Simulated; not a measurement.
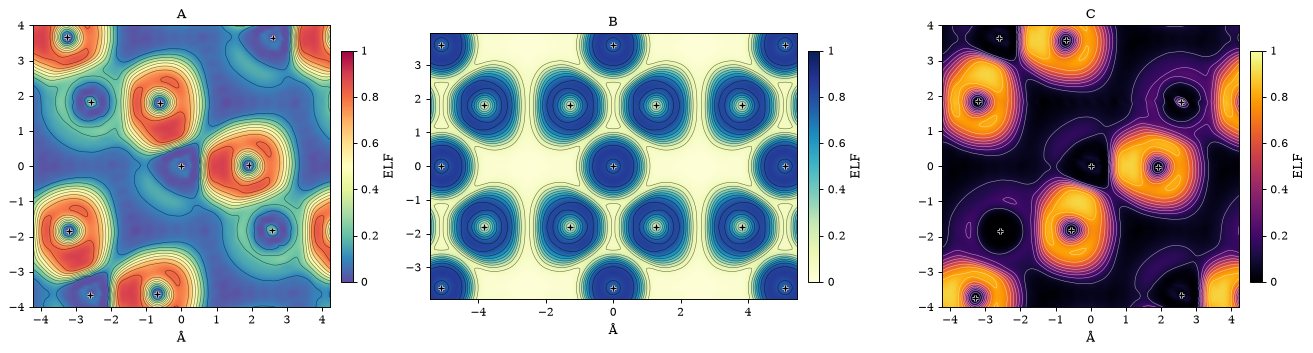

The electron localisation function of 3 systems, each on a plane through atoms (crosses mark nuclei in the plane).

Level of theory: DFT PBE, scalar-relativistic, plane waves, PAW.

System 1: Al₈ZnGa₇N₁₆ (cell with a defect), the (101̄) plane of the calculation cell. Spin-polarised.

System 2: AlGaN₂, the (100) plane of the calculation cell. Space group P-4m2; a cell that goes back to a database of computed crystals (as listed there, or changed since), not necessarily the ambient phase.

```
Al Ga N
1.0
     6.33655    0.00000   -4.46314
    -6.33655    0.00000   -4.46314
     0.00000    6.33655    4.46314
Al Ga N
8 8 16
Cartesian
  -1.5841 1.5841 -2.2316
  -1.5841 4.7524 2.2316
  1.5841 1.5841 -2.2316
  -4.7524 1.5841 -2.2316
  1.5841 4.7524 -2.2316
  1.5841 4.7524 2.2316
  4.7524 1.5841 -2.2316
  -1.5841 4.7524 -2.2316
  0.0000 0.0000 0.0000
  0.0000 3.1683 -4.4631
  -3.1683 0.0000 -4.4631
  3.1683 0.0000 -4.4631
  3.1683 3.1683 0.0000
  -3.1683 3.1683 0.0000
  0.0000 0.0000 -4.4631
  0.0000 3.1683 0.0000
  -1.5841 0.0000 -1.1681
  4.7524 3.1683 -1.1681
  1.5841 0.0000 -1.1681
  1.5841 0.0000 -5.6312
  1.5841 3.1683 -1.1681
  -4.7524 3.1683 -1.1681
  -1.5841 0.0000 -5.6312
  -1.5841 3.1683 -1.1681
  -3.1683 1.5841 -3.2950
  3.1683 4.7524 -3.2950
  0.0000 1.5841 -3.2950
  0.0000 1.5841 -7.7582
  0.0000 4.7524 -3.2950
  0.0000 4.7524 1.1681
  3.1683 1.5841 -3.2950
  -3.1683 4.7524 -3.2950
```

System 3: HfO₂, the (110) plane of the conventional cell. Space group Fm-3m.

```yaml
crystal:
  lattice:
    - [5.09761, 0.00000, 0.00000]
    - [0.00000, 5.09761, 0.00000]
    - [0.00000, 0.00000, 5.09761]
  atoms:
    - { symbol: Hf, position: [0.00000, 0.00000, 0.00000] }
    - { symbol: Hf, position: [0.50000, 0.50000, 0.00000] }
    - { symbol: Hf, position: [0.50000, 0.00000, 0.50000] }
    - { symbol: Hf, position: [0.00000, 0.50000, 0.50000] }
    - { symbol: O, position: [0.25000, 0.25000, 0.25000] }
    - { symbol: O, position: [0.75000, 0.75000, 0.25000] }
    - { symbol: O, position: [0.75000, 0.25000, 0.75000] }
    - { symbol: O, position: [0.25000, 0.75000, 0.75000] }
    - { symbol: O, position: [0.75000, 0.25000, 0.25000] }
    - { symbol: O, position: [0.25000, 0.75000, 0.25000] }
    - { symbol: O, position: [0.25000, 0.25000, 0.75000] }
    - { symbol: O, position: [0.75000, 0.75000, 0.75000] }
```

Which map belongs to which system?

Panel A is system 2, AlGaN₂: the plane holds Al, Ga and N. Al–N (1.91 Å): the ELF peaks at about 0.90 between the atoms: a polar covalent bond. Panel B is system 3, HfO₂: the plane holds Hf and O. Hf–O (2.21 Å): the ELF peaks at about 0.85 in the valence shell of O, 0.6 Å from its nucleus, and drops to about 0.15 between the two atoms; no localised pair shows between them. Panel C is system 1, Al₈ZnGa₇N₁₆: the plane holds Al, Zn, Ga and N. Al–N (1.89 Å): the ELF peaks at about 0.90 between the atoms.

Wall time of the runs: PBE cell relaxation (3 atoms), 1.2 s on 4 threads of AMD EPYC 9R45 (Zen 5); PBE single point (32 atoms), 12 s on 4 threads of Arm Neoverse N1; PBE relaxation (32 atoms), 75 s on 4 threads of Arm Neoverse V1. Launch command of the longest: `dft run input.yaml --threads 4 --pin off --max-ram 6144MiB --backend cpu --events-out ev --progress --plain --runs-dir out`. Each time covers all that its run computed. The hosts were shared, so the times are rough. The program was a development build.
